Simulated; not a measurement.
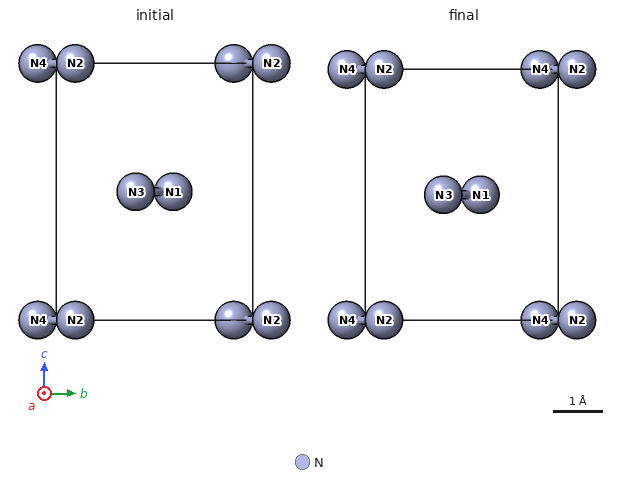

The structure of a crystal of N (set up in P4_2/mnm) before (left) and after (right) a relaxation, at one scale.

A ball-and-stick model of the cell of the calculation, seen along the a axis.

The run lets cell and atoms move.

Theory: Kohn-Sham DFT of a periodic cell, r2SCAN with D3(BJ), built-in PAW.

Input file:
```yaml
crystal:
  lattice:
    - [4.08406197, 0.0, 0.0]
    - [0.0, 4.08406197, 0.0]
    - [0.0, 0.0, 5.34591325]
  atoms:
    - { symbol: "N", position: [0.4042752, 0.5957248, 0.5] }
    - { symbol: "N", position: [0.0957248, 0.0957248, 0.0] }
    - { symbol: "N", position: [0.5957248, 0.4042752, 0.5] }
    - { symbol: "N", position: [0.9042752, 0.9042752, 0.0] }
hamiltonian:
  xc: r2scan
  pseudopotentials: { kind: paw }
  dispersion: d3bj
kpoints:
  mp_grid: { grid: [7, 7, 5] }
scf:
  occupations: { method: fermi_dirac, width: 0.05 }
output:
  forces: true
  stress: true
  eigenvalues: true
relax:
  f_tol: 0.01
  max_steps: 40
  cell: { stress_tol: 0.05 }
```

Command:
```bash
dft run input.yaml --threads 2 --pin off --max-ram 5632MiB --backend cpu --events-out ev --progress --plain --runs-dir out
```

What changed between the two?

The atoms keep their places relative to the cell (all moves are under 0.005 Å). The drawn cell changes as follows: a = b 4.084 → 4.017 Å (−1.6 %), c 5.346 → 5.220 Å (−2.4 %); the volume changes by −5.5 %. Some distances before and after: N1–N3 1.106 → 1.093 Å. The space group stays P4_2/mnm (No. 136). After 5 accepted moves (6 points after the start) the energy has fallen by 6.4 meV per atom. Largest force component: 1.3 eV/Å at the start, 0.0086 eV/Å at the end. Pressure: −2.53 GPa at the start and 0.02 GPa at the end. The SCF was repeated once at an unchanged geometry on a basis and grid sized afresh for the cell, which shifted the energy by 0.5 meV per atom at most. The run took 20 s on 2 threads of Intel(R) Xeon(R) Platinum 8259CL CPU @ 2.50GHz (Skylake/Cascade Lake), with other jobs on the host, peak memory 0.57 GiB.
